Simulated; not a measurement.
System: Ti₂O₃, space group P2_1/m (No. 11).

The given structure:
```yaml
crystal:
  lattice:
    - [5.05958, 0.00000, -0.00859]
    - [0.00000, 2.95338, 0.00000]
    - [-1.45595, 0.00000, 7.17065]
  atoms:
    - { symbol: Ti, position: [0.15778, 0.25000, 0.65819] }
    - { symbol: Ti, position: [0.26843, 0.25000, 0.02191] }
    - { symbol: Ti, position: [0.73157, 0.75000, 0.97809] }
    - { symbol: Ti, position: [0.84222, 0.75000, 0.34181] }
    - { symbol: O, position: [0.05888, 0.75000, 0.84452] }
    - { symbol: O, position: [0.21462, 0.75000, 0.50418] }
    - { symbol: O, position: [0.51474, 0.25000, 0.82998] }
    - { symbol: O, position: [0.48526, 0.75000, 0.17002] }
    - { symbol: O, position: [0.78538, 0.25000, 0.49582] }
    - { symbol: O, position: [0.94112, 0.25000, 0.15548] }
```

How it was computed, with an electronic-structure code: Born effective charges by linear response at the zone centre, in units of the proton charge, Cartesian axes of the given cell; DFT, PBEsol, plane waves, PAW. Level: PBEsol, no spin polarisation.

```csv
setting,value
periodic directions,3
potentials,PAW
wave cutoff,420 eV
k mesh,4×6×4
```

Describe the result: the mean Born effective charge of each atom. The cases: Ti 1; Ti 2; Ti 3; Ti 4; O 1; O 2; O 3; O 4; O 5; O 6.

Ti 1 and Ti 4 share the largest size, 4.26 e, and the charges add up to 0.00 e. Ti 1 and Ti 4 are equally anisotropic; for Ti 1: its diagonal components run from 2.10 to 5.39 e.

```
atom  mean Born effective charge (e)  Born charge xx (e)  Born charge zz (e)
Ti 1                            4.26               2.097               5.289
Ti 2                            1.66               2.960               0.282
Ti 3                            1.66               2.960               0.282
Ti 4                            4.26               2.097               5.289
 O 1                           -2.44              -3.497              -0.904
 O 2                           -2.84              -1.458              -3.343
 O 3                           -0.64              -0.101              -1.324
 O 4                           -0.64              -0.101              -1.324
 O 5                           -2.84              -1.458              -3.343
 O 6                           -2.44              -3.497              -0.904
```

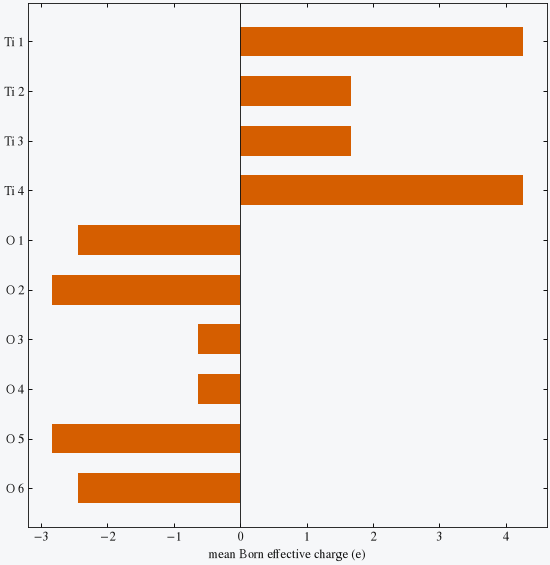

Limits of the calculation: response not fully shown to be converged on the k mesh.

Run time: the PBEsol phonon run behind this took 7.1 min of wall time on 4 threads of Arm Neoverse V1, with a peak memory of 3.8 GiB. Launch command: `dft run input.yaml --threads 4 --pin off --max-ram 6451MiB --backend cpu --events-out ev --progress --plain --runs-dir out`. The host was shared, and the program was a development build.
